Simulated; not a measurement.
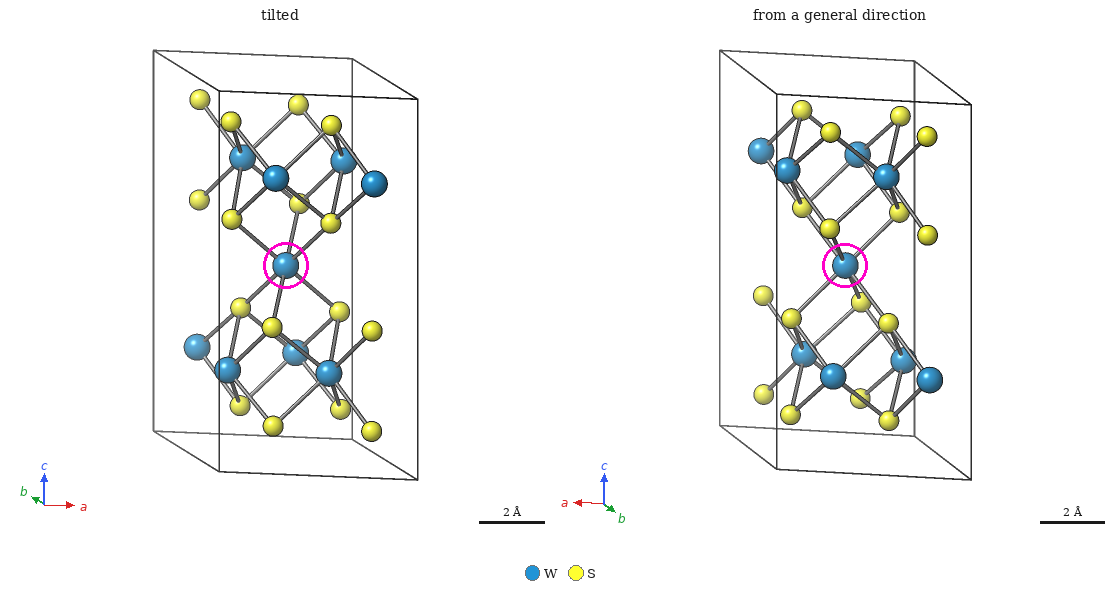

A ball-and-stick rendering, viewed slightly off an axis and from a general direction. Atoms at the boundary of the supercell (the box) are drawn once for each face, edge or corner they touch. The host is WS₂, in a cell of 24 sites, and the cell carries a charge of +2. A ring marks the defect's site.

> Identify the point defect.

An interstitial tungsten atom. It is bonded to six S in a distorted octahedral arrangement at about 2.4 Å. Some metal-metal contacts may not be counted.

The atoms were relaxed in the host's cell with DFT PBE+D3(BJ), scalar-relativistic, plane waves, PAW.

The PBE+D3(BJ) relaxation behind this (25 atoms in its input) took 4.8 min (wall time) on 4 threads of Arm Neoverse V1, with a peak memory of 1.5 GiB. The machine was shared with other jobs. The program was a development build.
